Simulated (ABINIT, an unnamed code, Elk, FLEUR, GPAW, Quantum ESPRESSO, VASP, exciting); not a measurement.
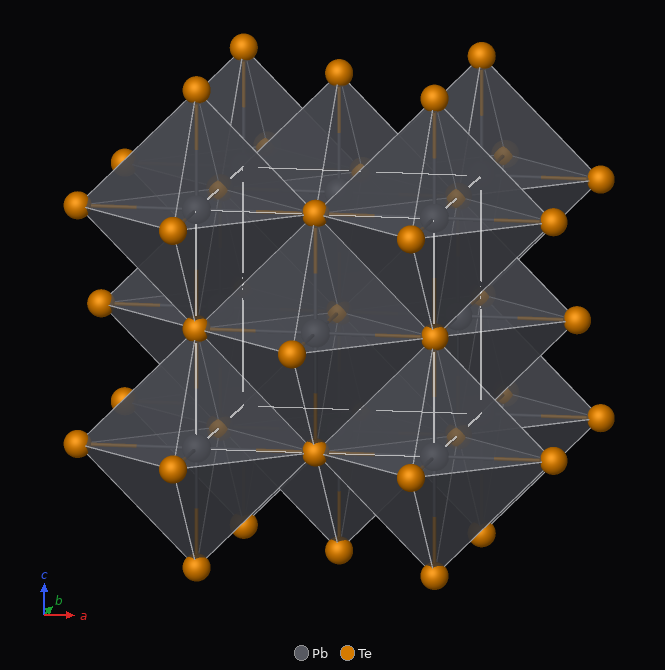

TePb, rock salt (NaCl type), space group Fm-3m (No. 225), a = 6.462 Å, b = 6.462 Å, c = 6.462 Å, α = 90.00°, β = 90.00°, γ = 90.00°. The figure gives a polyhedral picture of the atoms, viewed slightly off an axis. The wireframe shows the conventional unit cell. A few atoms beyond the faces are included. The cell is a structure as deposited in the Crystallography Open Database.

One fixed geometry in nine programs or potential sets. Alike in all runs: functional PBE; k mesh 7 × 7 × 7 on the run's cell of 2 atoms; occupations fermi-dirac, width 0.05 eV; no spin polarisation; no spin-orbit coupling. A dash marks a pressure that wasn't computed or isn't reliable.

| program | gap (eV) | pressure (GPa) |
| --- | --- | --- |
| FLEUR (all-electron) | 1.01 | - |
| unnamed-code LAPW (all-electron) | 1.01 | 2.1 |
| Quantum ESPRESSO (SSSP 1.3 efficiency) | 1.00 | 2.0 |
| Elk (all-electron) | 1.01 | - |
| VASP (PBE potentials, release 64 Pb_d, Te) | 1.01 | 2.1 |
| exciting (all-electron) | 1.01 | - |
| GPAW (PAW data 1.2.1) | ? | ? |
| ABINIT (JTH PAW PBE v2.0) | 1.00 | 2.1 |
| unnamed code (unnamed-code PAW) | 1.01 | 2.1 |

Estimate the row of GPAW (PAW data 1.2.1).

Answer. A gap of 0.98 eV and a pressure of 1.8 GPa. The other rows span 1.00 to 1.01 eV and 2.0 to 2.1 GPa.

Is this cell larger or smaller than the equilibrium cell of this functional?

Answer. Smaller: all pressures given are positive (1.8 to 2.1 GPa), so its volume would grow.

Gaps are the least found on the k-mesh; a mesh with odd divisions misses some points on the zone boundary, so where the band edges lie there the true gap is smaller. Plane-wave pressures hold the error of each finite cutoff.

Notes on single rows: exciting (all-electron): rgkmax is low for these elements, so energy differences scatter by about 1 meV per atom.

Caveat: spin-orbit coupling is left out, which shifts the gaps of compounds of heavy elements.

Timing (inputs of 2 atoms): PBE single point in the unnamed code (2 runs), 1.9 to 4.1 s each on one thread. Each time covers all that its run computed. The hosts were shared, and the unnamed code was a development build. The version of Quantum ESPRESSO was 7.5.
